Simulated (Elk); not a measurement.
## Ge: field-gradient calculation

The run: field-gradient calculation of Ge (1 atom in the cell). Method and program: DFT, PBE, all-electron APW+lo, Dirac cores, scalar-relativistic bands, no spin polarisation (Elk 11.2.3 (patched build)).

The structure derives from a Materials Project entry. The run did not end well. It belongs to a series of runs on one base structure; here: maxscl = 6.

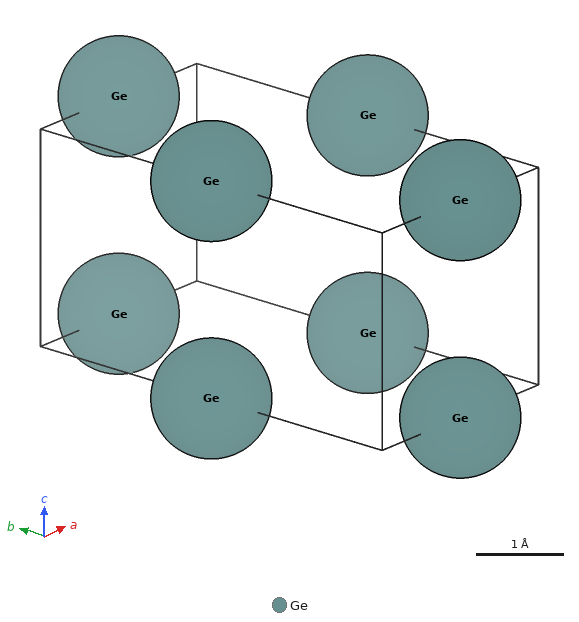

The structure as given in the input (spheres-only view of the cell 2 times as large as that of the calculation, set on its symmetry axes, seen at an oblique angle).

**The input (elk.in)**
```
tasks
  0
  110
  115

xctype
  20

rgkmax
  8.0

gmaxvr
  16.0

lmaxapw
  10

lmaxo
  7

lmaxi
  3

nrmtscf
  2.0

nempty
  8

epspot
  1e-06

epsengy
  1e-05

maxscl
  6

hmaxvr
  6.0

lradstp
  4

swidth
  0.003

tforce
  .true.

sppath
  './'

avec
  2.64022896529 -4.91426302271 0.00000000000
  2.64022896529 4.91426302271 0.00000000000
  0.00000000000 0.00000000000 5.09891761098

atoms
  1
  'Ge.in'
  1
  0.500000000000 0.500000000000 0.000000000000   0.000 0.000 0.000

ngridk
  12 12 11
```

**Standard output**
```
┌─────────────────────────────────┐
│ Elk code version 11.2.3 started │
└─────────────────────────────────┘

┌──────────────────┐
│ Current task : 0 │
└──────────────────┘

Info(findsymcrys): atomic basis shift (lattice) :
  0.5000000000      0.5000000000       0.000000000
See GEOMETRY.OUT for new atomic positions

Warning(gndstate): failed to reach self-consistency after 6 loops

Warning(gndstate): core states of species 1 leak from the muffin-tin :   0.4391361476E-03

Warning(gndstate): forces or DFT+U at lmaxo under 8 : 7
 silicon's forces are 2 per cent off at 6: type lmaxo 8 and lmaxapw 10

Warning(gndstate): forces can be off the total's slope: 2 to 8 per cent in diamond at rgkmax 7
 and under, 4e-4 Ha/bohr in iron by PBE: check them with a larger rgkmax

┌────────────────────┐
│ Current task : 110 │
└────────────────────┘

Info(mossbauer):
 Mossbauer parameters written to MOSSBAUER.OUT

┌────────────────────┐
│ Current task : 115 │
└────────────────────┘

Info(writeefg): electric field gradient written to EFG.OUT

┌──────────────────┐
│ Elk code stopped │
└──────────────────┘
```

**INFO.OUT (set-up, first and last loops)**
```
┌─────────────────────────┐
│ Elk code version 11.2.3 │
└─────────────────────────┘

All units are atomic (Hartree, Bohr, etc.)

┌─────────────────────────────────────────────────┐
│ Ground-state run starting from atomic densities │
└─────────────────────────────────────────────────┘

Lattice vectors :
   2.640228965      -4.914263023       0.000000000
   2.640228965       4.914263023       0.000000000
   0.000000000       0.000000000       5.098917611

Reciprocal lattice vectors :
   1.189894019     -0.6392805267       0.000000000
   1.189894019      0.6392805267      -0.000000000
  -0.000000000       0.000000000       1.232258645

Unit cell volume      :    132.3146642
Brillouin zone volume :    1.874699339

Muffin-tin inner radius fraction :   0.1000000000E-01

Nuclei treated as point charges

Species : 1 (Ge)
 parameters loaded from : Ge.in
 name : germanium
 nuclear charge    :   -32.00000000
 electronic charge :    32.00000000
 atomic mass :    132414.6196
 muffin-tin radius :    2.350000000
 number of radial points in muffin-tin :    997
 inner part over the whole radius :   0.9939610007E-02
 number on inner part of muffin-tin    :    717
 approximate nuclear radius :   0.7637961215E-04
 number of mesh points to nuclear radius :    369
 atomic positions (lattice), magnetic fields (Cartesian) :
  1 :   0.00000000  0.00000000  0.00000000    0.00000000  0.00000000  0.00000000

Total number of atoms per unit cell :    1
Total muffin-tin volume :    54.36159568
 ratio of muffin-tin to unit cell volume :   0.4108508760

Spin treatment :
 spin-unpolarised

Number of Bravais lattice symmetries :    8
Number of crystal symmetries         :    8
Crystal has inversion symmetry
Real symmetric eigensolver will be used

k-point grid :     12    12    11
k-point offset :    0.000000000       0.000000000       0.000000000
k-point set is reduced with full crystal symmetry group
Total number of k-points :      258

Muffin-tin radius times maximum |G+k| :    8.000000000
 using average radius
Maximum |G+k| for APW functions       :    3.404255319
Maximum (1/2)|G+k|²                   :    5.794477139
Maximum |G| for potential and density :    16.00000000
Constant for pseudocharge density :    9
 order of it for each species :   16
 order of it for pair densities of each species (exact exchange by exxq0 0: 17) :   13
Radial integration step length :    4

G-vector grid sizes :     30    30    27
Number of G-vectors :     9137

Maximum angular momentum used for
 APW functions            :   10
 outer part of muffin-tin :    7
 inner part of muffin-tin :    3

Total nuclear charge    :   -32.00000000
Total core charge       :    18.00000000
Total valence charge    :    14.00000000
Total excess charge     :    0.000000000
Total electronic charge :    32.00000000

Effective Wigner radius, rₛ :   0.9956876729

Number of empty states         :      8
Total number of valence states :     16
Total number of core states    :     18

Third-order local-orbitals added for an l without core states : T
Total number of local-orbitals :     20

Exchange-correlation functional :     20     0     0
 Perdew-Burke-Ernzerhof, Phys. Rev. Lett. 77, 3865 (1996)
 gradient requirement :    1
 generalised gradient approximation (GGA)

Smearing type :    3
 Fermi-Dirac
Smearing width :   0.3000000000E-02
Effective electronic temperature (K) :    947.3250744

Mixing type :    3
 Broyden mixing, J. Phys. A: Math. Gen. 17, L317 (1984)

Kohn-Sham potential initialised from atomic data

┌──────────────────────────────┐
│ Self-consistent loop started │
└──────────────────────────────┘

┌─────────────────┐
│ Loop number : 1 │
└─────────────────┘

Energies :
 Fermi                       :     0.14609255362601
 sum of occupied eigenvalues :     -1209.9368704853
 electron kinetic            :      2143.0703487445
 core electron kinetic       :      1986.4694679540
 Coulomb                     :     -4162.6508863669
 Coulomb potential           :     -3247.1995664077
 nuclear-nuclear             :     -287.27611926651
 electron-nuclear            :     -4509.7343076907
 Hartree                     :      634.35954059028
 Madelung                    :     -2539.0511031631
 xc potential                :     -105.80765282203
 exchange                    :     -78.149930746271
 correlation                 :     -1.5700054997968
 electron entropic           :    -0.38084747735248E-03
 total energy                :     -2099.3008547160

Density of states at Fermi energy :    13.09987126
 (states/Hartree/unit cell)

Estimated indirect band gap :   0.1136105780E-02
 from k-point 209 to k-point 133
Estimated direct band gap   :   0.4189821749E-01
 at k-point 162

Charges :
 core                        :    18.00000000
 valence                     :    14.00000000
 interstitial                :    1.736758852
 muffin-tins (core leakage)
  species : 1 (Ge)
   atom 1                    :    30.26324115     (  0.4489977261E-03)
 total in muffin-tins        :    30.26324115
 total calculated charge     :    31.99937959
 total charge                :    32.00000000
 error                       :   0.6204066480E-03

┌─────────────────┐
│ Loop number : 2 │
└─────────────────┘

Energies :
 Fermi                       :     0.14697298422556
 sum of occupied eigenvalues :     -1209.9163940898
 electron kinetic            :      2142.6239336381
 core electron kinetic       :      1986.1885262748
 Coulomb                     :     -4162.6570303440
 Coulomb potential           :     -3247.1937993713
 nuclear-nuclear             :     -287.27611926651
 electron-nuclear            :     -4509.7517110947
 Hartree                     :      634.37080001722
 Madelung                    :     -2539.0601306583
 xc potential                :     -105.34652835657
 exchange                    :     -78.150500869831
 correlation                 :     -1.5700024145434
 electron entropic           :    -0.38093148921369E-03
 total energy                :     -2099.7539809217

Density of states at Fermi energy :    13.10314020
 (states/Hartree/unit cell)

Estimated indirect band gap :   0.1149337930E-02
 from k-point 209 to k-point 133
Estimated direct band gap   :   0.4189020174E-01
 at k-point 162

Charges :
 core                        :    18.00000000
 valence                     :    14.00000000
 interstitial                :    1.736367917
 muffin-tins (core leakage)
  species : 1 (Ge)
   atom 1                    :    30.26363208     (  0.4488377342E-03)
 total in muffin-tins        :    30.26363208
 total calculated charge     :    31.99937991
 total charge                :    32.00000000
 error                       :   0.6200938113E-03

RMS change in Kohn-Sham potential (target) :   0.1372467622     (  0.1000000000E-05)
Absolute change in total energy (target)   :   0.4531262057     (  0.1000000000E-04)

[... loops left out ...]

┌─────────────────┐
│ Loop number : 5 │
└─────────────────┘

Energies :
 Fermi                       :     0.23873191957730
 sum of occupied eigenvalues :     -1207.3431927812
 electron kinetic            :      2143.1391223089
 core electron kinetic       :      1986.1312406218
 Coulomb                     :     -4162.7307522792
 Coulomb potential           :     -3246.7331887902
 nuclear-nuclear             :     -287.27611926651
 electron-nuclear            :     -4510.3035457517
 Hartree                     :      634.84891273900
 Madelung                    :     -2539.3641578841
 xc potential                :     -103.74912629991
 exchange                    :     -78.171727422763
 correlation                 :     -1.5694492528637
 electron entropic           :    -0.38779237570169E-03
 total energy                :     -2099.3331944383

Density of states at Fermi energy :    13.35823547
 (states/Hartree/unit cell)

Estimated indirect band gap :   0.1297102541E-03
 from k-point 209 to k-point 34
Estimated direct band gap   :   0.4121565693E-01
 at k-point 162

Charges :
 core                        :    18.00000000
 valence                     :    14.00000000
 interstitial                :    1.704945724
 muffin-tins (core leakage)
  species : 1 (Ge)
   atom 1                    :    30.29505428     (  0.4398182359E-03)
 total in muffin-tins        :    30.29505428
 total calculated charge     :    31.99940615
 total charge                :    32.00000000
 error                       :   0.5938479701E-03

RMS change in Kohn-Sham potential (target) :   0.1421566801E-01 (  0.1000000000E-05)
Absolute change in total energy (target)   :   0.6020303791     (  0.1000000000E-04)

┌─────────────────┐
│ Loop number : 6 │
└─────────────────┘

Reached self-consistent loops maximum

Energies :
 Fermi                       :     0.24717797472449
 sum of occupied eigenvalues :     -1207.1020662586
 electron kinetic            :      2143.3223979397
 core electron kinetic       :      1986.2113829513
 Coulomb                     :     -4162.7459687948
 Coulomb potential           :     -3246.7003805369
 nuclear-nuclear             :     -287.27611926651
 electron-nuclear            :     -4510.3615602735
 Hartree                     :      634.89171074519
 Madelung                    :     -2539.3957785263
 xc potential                :     -103.72408366141
 exchange                    :     -78.173735490312
 correlation                 :     -1.5694086874962
 electron entropic           :    -0.38837153628834E-03
 total energy                :     -2099.1671034044

Density of states at Fermi energy :    13.37870586
 (states/Hartree/unit cell)

Estimated indirect band gap :   0.1169923175E-02
 from k-point 34 to k-point 58
Estimated direct band gap   :   0.4114398090E-01
 at k-point 162

Charges :
 core                        :    18.00000000
 valence                     :    14.00000000
 interstitial                :    1.702503478
 muffin-tins (core leakage)
  species : 1 (Ge)
   atom 1                    :    30.29749652     (  0.4391361476E-03)
 total in muffin-tins        :    30.29749652
 total calculated charge     :    31.99940850
 total charge                :    32.00000000
 error                       :   0.5914962520E-03

┌──────────────────────────────┐
│ Self-consistent loop stopped │
└──────────────────────────────┘

Warning : core states of species 1 leak from the muffin-tin :   0.4391361476E-03

Warning : forces or DFT+U at lmaxo under 8 : 7

Wrote STATE.OUT

Warning : forces can be off the total's slope at a low rgkmax or by a GGA

Forces :
 species :    1 (Ge)
  atom :    1
   Hellmann-Feynman          :     0.00000000    0.00000000    0.00000000
   IBS                       :     0.00000000    0.00000000    0.00000000
   total force               :     0.00000000    0.00000000    0.00000000
   total magnitude           :     0.00000000
```

**File EVALCORE.OUT**
```
Species :    1 (Ge), atom :    1
 n =  1, l =  0, k =  1 :   -402.2768065
 n =  2, l =  0, k =  1 :   -49.97177272
 n =  2, l =  1, k =  1 :   -44.40145318
 n =  2, l =  1, k =  2 :   -43.23012248
 n =  3, l =  0, k =  1 :   -5.770123896
 n =  3, l =  1, k =  1 :   -3.933923693
 n =  3, l =  1, k =  2 :   -3.776803528
```

**File EFG.OUT**
```
(electric field gradient tensor is in Cartesian coordinates)


Species :    1 (Ge), atom :    1

 EFG tensor :
 -0.7263142635E-01  0.3960979369E-16 -0.5497625334E-16
  0.3960979369E-16 -0.4389549317      0.1269442554E-15
 -0.5497625334E-16  0.1269442554E-15  0.5115863581
 trace :   0.7771561172E-15
 eigenvalues :
 -0.4389549317     -0.7263142635E-01  0.5115863581
```

**File MOSSBAUER.OUT**
```
Species :    1 (Ge), atom :    1

 approximate nuclear radius :   0.7637961215E-04
 number of mesh points to nuclear radius :    369
 Thomson radius :   0.1704043345E-02
 number of mesh points to Thomson radius :    558

 Contact density :
  at nuclear center         :    44672.61674
  at nuclear surface        :    31797.56961
  average in nuclear volume :    32419.24986
  at Thomson radius         :    24104.34438
  average in Thomson volume :    25225.28348
```

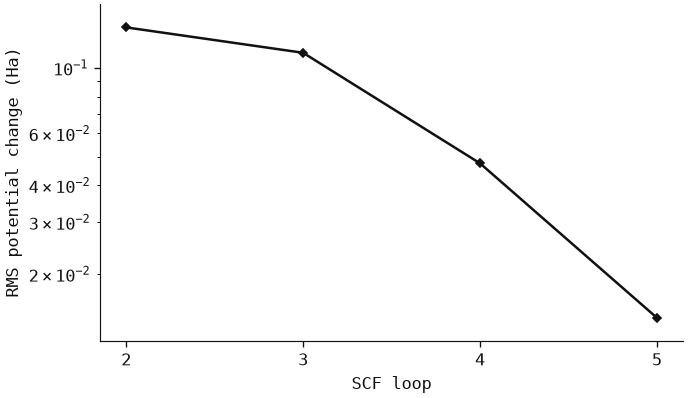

Convergence of the self-consistent field: RMS potential change against the SCF loop. The residual is still falling at the last step (down to 0.015), so the run was stopped before it got there.

**What the run reported**

- outcome: not converged
- space group (tolerance 0.01 Å): Cmmm (65)
- total energy: −2099.167103 hartree
- Fermi energy: 0.247178 hartree
- gap on the k-point mesh: none (states at the Fermi level)
- hardware: 1 CPU thread, shared host
- wall time: 13 s
- peak memory: 0.07 GiB

The run did not converge. Its last values aren't those of a finished run. Warnings of the run: failed to reach self-consistency after 6 loops; core states of species 1 leak from the muffin-tin; forces or DFT+U at lmaxo under 8 : 7 silicon's forces are 2 per cent off at 6: type lmaxo 8 and lmaxapw 10; forces can be off the total's slope: 2 to 8 per cent in diamond at rgkmax 7 and under, 4e-4 Ha/bohr in iron by PBE: check them with a larger rgkmax.
